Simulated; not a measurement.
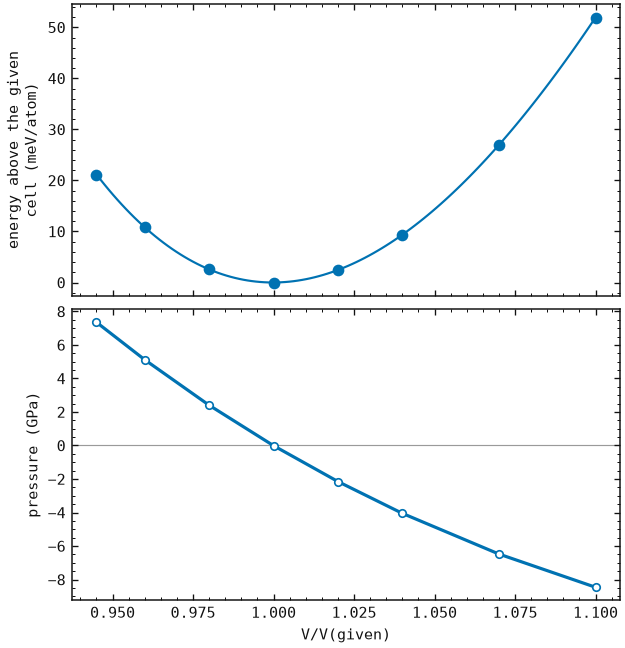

Caption: Energy above the given cell and pressure against V/V(given) for NiSb, space group P6_3/mmc (No. 194).

V(given) is 17.64 Å³/atom.

A third-order Birch–Murnaghan fit gives V0 = 17.64 Å³/atom, B0 = 114 GPa and B′ = 5.1. The energy above the given cell is 21.16 meV/atom at V/V(given) 0.945 and 51.91 meV/atom at 1.100; the lowest computed point is at V/V(given) 1.000 (0.00 meV/atom). The pressure falls from 7.4 GPa at V/V(given) 0.945 to −8.5 GPa at 1.100, and changes sign near 1.000. The solid is metallic at every point.

Method: plane-wave density functional theory, PAW datasets, Gaussian smearing 0.05 eV: equation of state, the given cell scaled in volume with shape and atoms relaxed at each volume (as far as symmetry leaves them free); third-order Birch-Murnaghan fit. Level: PBE, collinear spin. The state reached is without moments.

- PAW set: soft_2
- wave cutoff: 420 eV
- k mesh: 10×10×8
- symmetry use: detected

Cell as given: a = 3.971 Å, b = 3.971 Å, c = 5.168 Å, α = 90.00°, β = 90.00°, γ = 120.00°; 4 atoms.

Limits of the calculation: not tested for a lower state; in some of the runs the starting moments died away.

Time and hardware: 8 of the runs behind this (inputs of 4 atoms) took 16 to 34 s of wall time each (median 17 s), on 4 threads of Arm Neoverse V2. Launch command: `dft run input.yaml --threads 4 --pin off --max-ram 7168MiB --backend cpu --events-out ev --progress --plain --runs-dir out`. The hosts were shared, so the times are rough. The program was a development build.
